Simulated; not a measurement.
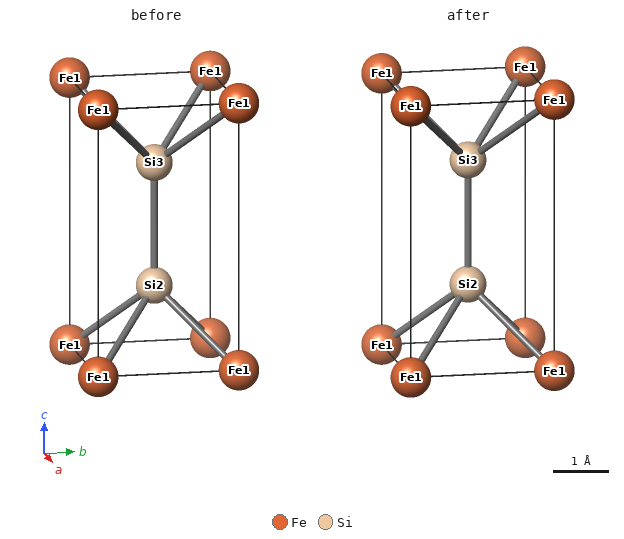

The structure of solid FeSi2 (set up in P4/mmm) before (left) and after (right) a relaxation, at one scale.

The picture is a ball-and-stick view of the cell of the calculation, seen slightly off an axis.

Computed with an electronic-structure code, DFT, r2SCAN, PAW with the program's default frozen-core files, scalar-relativistic; changed: basis.ecutrho_ratio = 12.

Input file:
```yaml
crystal:
  lattice:
    - [2.6292091158, 0.0, 0.0]
    - [0.0, 2.6292091158, 0.0]
    - [0.0, 0.0, 5.0233175655]
  atoms:
    - { symbol: Fe, position: [0.0, 0.0, 0.0], spin: 3.0 }
    - { symbol: Si, position: [0.5, 0.5, 0.27] }
    - { symbol: Si, position: [0.5, 0.5, 0.73] }
magnetization:
  spin_polarized: true
kpoints:
  mp_grid: { grid: [12, 12, 7] }
scf:
  occupations: { method: fermi_dirac, width: 0.05 }
hamiltonian:
  xc: r2scan
  pseudopotentials: { kind: paw }
output:
  forces: true
  stress: true
  efg: { contact_densities: true }
relax:
  f_tol: 0.005
  max_steps: 80
  cell: {}
basis:
  ecutrho_ratio: 12
```

Command:
```bash
dft run input.yaml --threads 1 --pin off --max-ram 6144MiB --backend cpu --events-out ev --progress --plain --runs-dir out
```

### Describe what moved and what it gained.

After 3 accepted moves (4 points after the start) the energy has fallen by 26.9 meV per atom. The largest force component goes from 0.51 to 0.00098 eV/Å. The pressure goes from 13.15 to 0.03 GPa. The SCF was repeated once at an unchanged geometry on a basis and grid sized afresh for the cell, which shifted the energy by 0.3 meV per atom at most. The largest moves relative to the cell, 0.004 Å, are those of Si2 and Si3. Si3 goes along −c. Fe stays in place. Cell: a = b 2.629 → 2.683 Å (+2.1 %), c 5.023 → 5.103 Å (+1.6 %). Volume +5.8 %. Among the contacts that change: Fe1–Fe1 2.629 → 2.683 Å, Fe1–Si2 2.301 → 2.347 Å, Si2–Si3 2.311 → 2.338 Å. The space group stays P4/mmm (No. 123). The program noted that the starting moments weren't kept. Cost: 110 s on 1 thread of Intel(R) Xeon(R) Platinum 8488C (Sapphire Rapids), on a shared host, peak memory 1.1 GiB.
